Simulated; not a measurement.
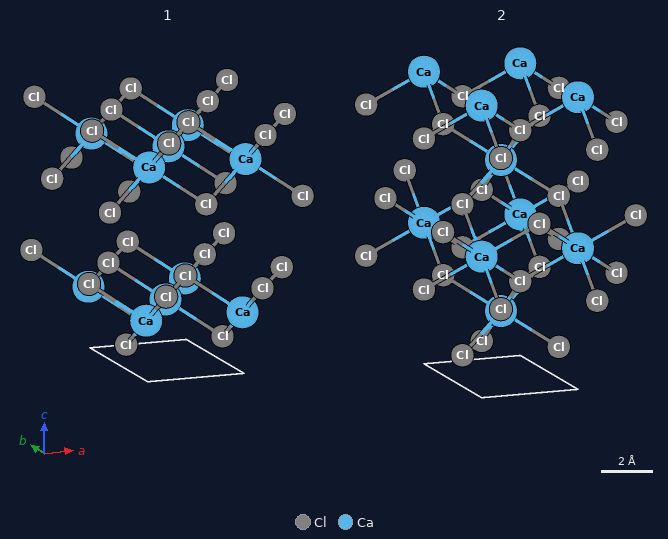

Two geometries of a slab of composition CaCl2 (cut from the Pnnm phase), drawn at one scale. One is the start of a relaxation, the other its converged end. Style: ball-and-stick. Shown: the cell of the calculation, outlined in the plane, without the vacuum, slightly off an axis.

Theory: DFT PBEsol, scalar-relativistic, plane waves, PAW. (plane-wave cutoff 420 eV; k-point mesh 7 × 4 × 1; occupations gaussian; smearing width 0.05 eV; no spin polarisation; dipole correction; atoms relaxed in a fixed cell; force threshold 0.02 eV/Å; at most 60 steps)

Which of the two is the end point?

Answer. Structure 1 is the relaxed one. Case: (1 0 0) slab, atoms relaxed. The slab is the (1 0 0) face of CaCl2. The atom that moves furthest relative to the layer's centre is a Ca atom (2.67 Å along the normal (−c)). By element the largest moves are Ca 2.67 Å, Cl 0.82 Å. The lattice vectors keep their values. Near-neighbour distances that change, for instance: Ca–Cl 2.717 → 5.471 Å, Ca–Cl 5.320 → 2.718 Å, Ca–Cl 2.726 → 5.241 Å, Ca–Cl 4.989 → 2.660 Å. New bonds form: Ca–Cl (4.99 → 2.66 Å), Ca–Cl (5.32 → 2.72 Å). Bonds break: Ca–Cl (2.72 → 5.47 Å), Ca–Cl (2.73 → 5.24 Å). Among the angles between lasting bonds that change: Ca–Cl–Ca 129.1° → 90.5°. Over 23 accepted moves (25 points after the start) the energy falls by 5.446 eV per cell of the calculation. The largest force component goes from 1.1 to 0.011 eV/Å. The line search rejected the trial step at point 22 of the run, counted from 0. 1 step only repeated the SCF at the same geometry. The forces were under the threshold at step 20, but the run went on from there.

The PBEsol relaxation behind this (12 atoms in its input) needed 24 min of wall time on one thread (processor not recorded). The command was `dft run input.yaml --threads 1 --pin off --max-ram 3072MiB --backend cpu --events-out ev --progress --plain --runs-dir out`. The program was a development build.
